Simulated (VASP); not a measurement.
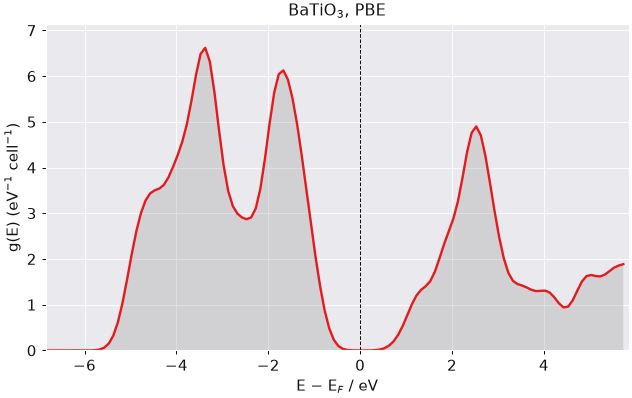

Density of states. Energies are counted from the Fermi level, put mid-gap where there is a gap. The DOS curve is built from the levels of the k mesh with Gaussians 0.55 eV wide, which also blur the band edges; ripples of that width can come from the mesh.

System: cubic perovskite-type BaTiO3, space group Pm-3m, 5 atoms in the cell.

```
Ba Ti O
1.0
     4.03195    0.00000    0.00000
     0.00000    4.03195    0.00000
     0.00000    0.00000    4.03195
Ba Ti O
1 1 3
Direct
  0.50000 0.50000 0.50000
  0.00000 0.00000 0.00000
  0.50000 0.00000 0.00000
  0.00000 0.50000 0.00000
  0.00000 0.00000 0.50000
```

VASP 6.6.1; PBE, VASP PAW PBE potentials, release 64 (Ba_sv, Ti_sv, O), no spin polarisation, no spin-orbit coupling, 8×8×8 k mesh, 520 eV cutoff, Gaussian smearing of 0.03 eV.

### Is there a gap at the Fermi level, and how wide?

There is a gap; over the k points computed it is 1.70 eV (indirect; the smallest direct gap on the k mesh is 1.87 eV).

LDA, GGA and most meta-GGA functionals understate gaps. BaTiO3 is cubic only at high temperature; at room temperature it is distorted. The cell was derived from a database entry in an earlier step, so it needn't be the measured one.

Run time: the PBE band structure behind this (5 atoms in its input) took 65 s (wall time) on one MPI rank of AMD EPYC 9R45 (Zen 5). The command was `mpirun -np 1 vasp_std > vasp.out`. The host was shared with other jobs, which can slow a run.
